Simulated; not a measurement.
**Ti: density, localisation and related maps**

The calculation's input:

```
crystal:
  lattice:
    - [0.0, 1.9885598007, 1.9885598007]
    - [1.9885598007, 0.0, 1.9885598007]
    - [1.9885598007, 1.9885598007, 0.0]
  atoms:
    - { symbol: Ti, position: [0.0, 0.0, 0.0] }
hamiltonian:
  xc: r2scan
  pseudopotentials: { kind: paw }
kpoints:
  mp_grid: { grid: [11, 11, 11] }
scf:
  occupations: { method: fermi_dirac, width: 0.05 }
output:
  forces: true
  stress: true
  eigenvalues: true
  write_density: true
  write_potential: true
  elf: true
  volumetric_format: npy
```

Run with:

```sh
dft run input.yaml --threads 2 --pin off --max-ram 5632MiB --backend cpu --events-out ev --progress --plain --runs-dir out
```

Below, planes, directions and counts refer to the conventional cell (a = 3.98 Å, b = 3.98 Å, c = 3.98 Å, α = 90.00°, β = 90.00°, γ = 90.00°).

Space group Fm-3m; computed pressure about 13 GPa in this cell.

Computed with an electronic-structure code, Kohn-Sham DFT of a periodic cell, r2SCAN, built-in PAW.

The density is the valence pseudo-density of a PAW calculation; it isn't the true density close to the nuclei.

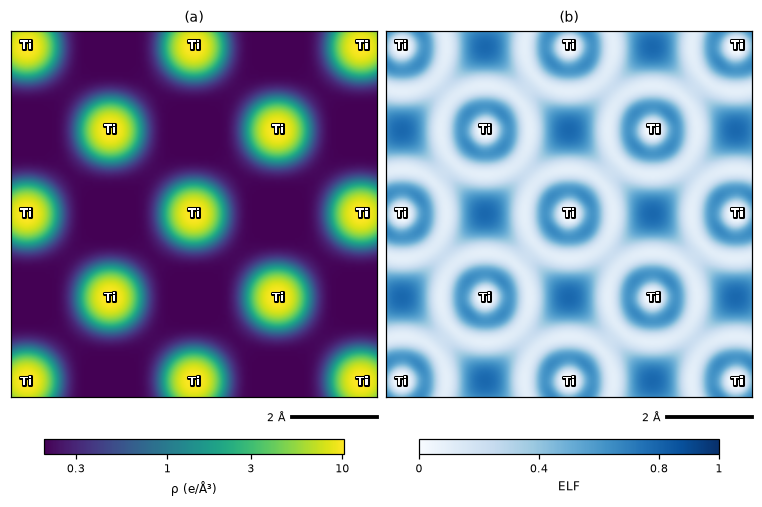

Figure 1. (a) valence electron density; (b) electron localisation function on the (001) plane of the conventional cell.

### Read the bonding off the picture.

The section cuts through Ti sites. Ti–Ti (2.81 Å): the density is about 0.21 e/Å³ at the midpoint; the ELF is about 0.20 at the midpoint: no shared electron pair shows on this line. Between the atoms the lowest density in this plane is 0.2 e/Å³. The ELF has a maximum of about 0.80 in the space between the atoms, 2.0 Å from six Ti atoms, on no atom or two-centre bond. The features right at Ti lie inside the PAW spheres, where the map follows smoothed inner orbitals and isn't to be read closely.

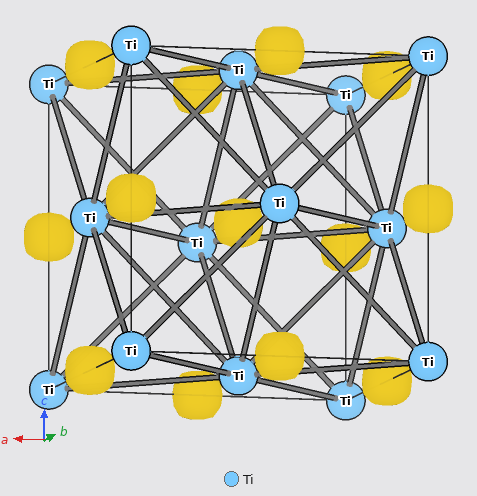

Figure 2. Isosurface of the ELF at 0.7 (yellow), seen at an oblique angle. Only the valence region is drawn (cores and ρ < 0.01 e/Å³ removed). Sticks mark near contacts.

### Describe the localisation domains.

At this value the surface marks out four pockets between the atoms, centred on no nucleus (multi-centre or interstitial), counted in one cell of 4 atoms. Regions shared between cells count once. There are no localised bonds or lone pairs at this value.

### Does the calculation give a band gap?

It has no gap at the Fermi level in this calculation.

The r2SCAN single point behind this took 1.2 s (wall time) on 2 threads of Arm Neoverse V2, with a peak memory of 0.32 GiB. The host was shared, and the program was a development build.
